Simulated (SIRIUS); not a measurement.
## HgS: 7 runs along one coordinate

System: HgS (Fm-3m, 2 atoms in the cell).
Method: Kohn-Sham DFT of a periodic cell, PBEsol, dojo-sr-pbesol-0.4.1-standard, no spin polarisation (SIRIUS 7.12.0).

The 7 runs differ only in the geometry, by an even scaling of the cell at fixed fractional positions. The structure derives from a Materials Project entry.

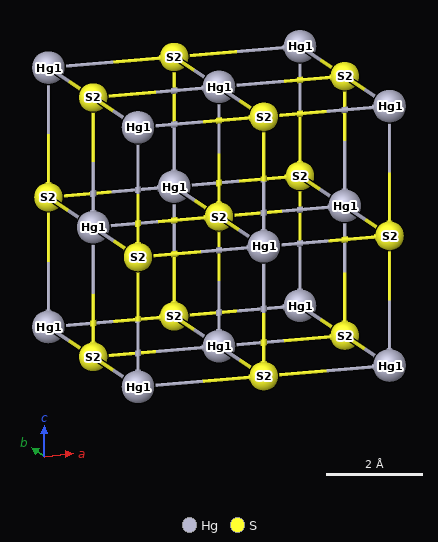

Figure 1. The structure of run 4 (ball-and-stick view of the cell 4 times as large as that of the calculation, set on its symmetry axes, seen slightly off an axis; atoms are numbered from 1 in the order of the input). An atom can appear more than once, as a periodic image.

### Input of run 4
```
{
  "control": {
    "processing_unit": "cpu",
    "verbosity": 2,
    "num_bands_to_print": 21,
    "print_forces": true,
    "print_stress": true
  },
  "parameters": {
    "electronic_structure_method": "pseudopotential",
    "xc_functionals": ["XC_GGA_X_PBE_SOL", "XC_GGA_C_PBE_SOL"],
    "gk_cutoff": 8.2,
    "pw_cutoff": 16.4,
    "ngridk": [8, 8, 8],
    "shiftk": [0, 0, 0],
    "smearing": "fermi_dirac",
    "smearing_width": 0.0018374661,
    "num_bands": 21,
    "num_mag_dims": 0,
    "num_dft_iter": 100,
    "energy_tol": 1e-08,
    "density_tol": 1e-06
  },
  "iterative_solver": {
    "type": "davidson",
    "min_tolerance": 1e-10
  },
  "mixer": {
    "type": "anderson",
    "beta": 0.7,
    "max_history": 8
  },
  "settings": {
    "tol_ne": 1e-10,
    "pseudo_grid_cutoff": 6.5
  },
  "unit_cell": {
    "lattice_vectors": [
      [0.0, 5.273781528191, 5.273781528191],
      [5.273781528191, 0.0, 5.273781528191],
      [5.273781528191, 5.273781528191, 0.0]
    ],
    "atom_coordinate_units": "lattice",
    "atom_types": ["Hg", "S"],
    "atom_files": {
      "Hg": "Hg.json",
      "S": "S.json"
    },
    "atoms": {
      "Hg": [
        [0.0, 0.0, 0.0]
      ],
      "S": [
        [0.5, 0.5, 0.5]
      ]
    }
  }
}
```

Command:
```bash
upf_to_json Hg.upf
upf_to_json S.upf
OMP_NUM_THREADS=1 sirius.scf --input=sirius.json --output=out.json --task=0
```

Lattice vectors (Å) and fractional positions of run 4:
```
   0.000000    2.790765    2.790765
   2.790765    0.000000    2.790765
   2.790765    2.790765    0.000000
Hg  0.000000  0.000000  0.000000
S   0.500000  0.500000  0.500000
```

Run 2 differs from it as follows:
```diff
-      [0.0, 5.273781528191, 5.273781528191],
-      [5.273781528191, 0.0, 5.273781528191],
-      [5.273781528191, 5.273781528191, 0.0]
+      [0.0, 5.202505472793, 5.202505472793],
+      [5.202505472793, 0.0, 5.202505472793],
+      [5.202505472793, 5.202505472793, 0.0]
```

### Results, with one run withheld

```csv
run,volume per atom (Å³),"free energy per atom, from the lowest run given (meV)",pressure (GPa)
1,20.431,0.00,−0.88
2,20.866,?,?
3,21.301,13.01,−3.81
4,21.736,24.98,−5.01
5,22.170,39.99,−6.05
6,22.605,57.65,−6.96
7,23.040,77.62,−7.76
```

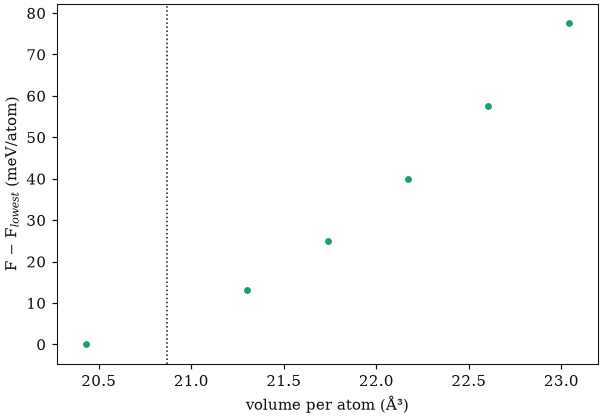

Figure 2. Free energy per atom of the runs given; the dotted line marks run 2.

What should run 2 give?

A cubic polynomial in V^(−2/3) (the Birch–Murnaghan form), fitted to the 6 runs given, misses them by at most 0.01 meV per atom. With x = V^(−2/3) − 0.12794 Å⁻², it reads F = 28.718 − 8464.7 x + 5.902e+05 x² + 3.1078e+06 x³ (meV per atom). At run 2 it gives 4.50 meV per atom, and the run itself gives 4.52. The slope of the fit gives a pressure −dF/dV of −2.43 GPa there, and the run prints −2.44 GPa. The fit has no minimum inside this range.

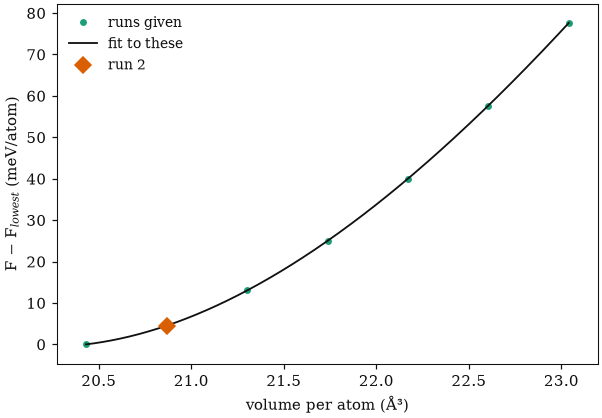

Figure 3. The fit and the withheld run.

### Some lines of the output (run 2)
```
[...]
[find] Free energy (E-TS)             :    -177.57406537 (Ha),    -355.14813075 (Ry)
[find] Efermi                         :       0.40094708
[find] Total energy                   :    -177.57375378 (Ha),    -355.14750756 (Ry)
[find] Free energy (E-TS)             :    -177.57406552 (Ha),    -355.14813104 (Ry)
[find] Efermi                         :       0.40094803
[find] Total energy                   :    -177.57375384 (Ha),    -355.14750767 (Ry)
[find] Free energy (E-TS)             :    -177.57406555 (Ha),    -355.14813111 (Ry)
[find] Efermi                         :       0.40094936
[find] Total energy                   :    -177.57375384 (Ha),    -355.14750768 (Ry)
[find] Free energy (E-TS)             :    -177.57406556 (Ha),    -355.14813113 (Ry)
[find] Efermi                         :       0.40095183
[find] Efermi                         :       0.40095196
[find] Free energy (E-TS)             :    -177.57406557 (Ha),    -355.14813113 (Ry)
[find] Efermi                         :       0.40095268
```

Notes: Spin–orbit coupling is left out, which matters for Hg.

Run times: 7 timed runs behind this (PBEsol single point; inputs of 2 atoms) needed 17 to 20 s of wall time each (median 18 s), on one thread of AMD EPYC 9R45 (Zen 5). The hosts were shared, so the times are rough.
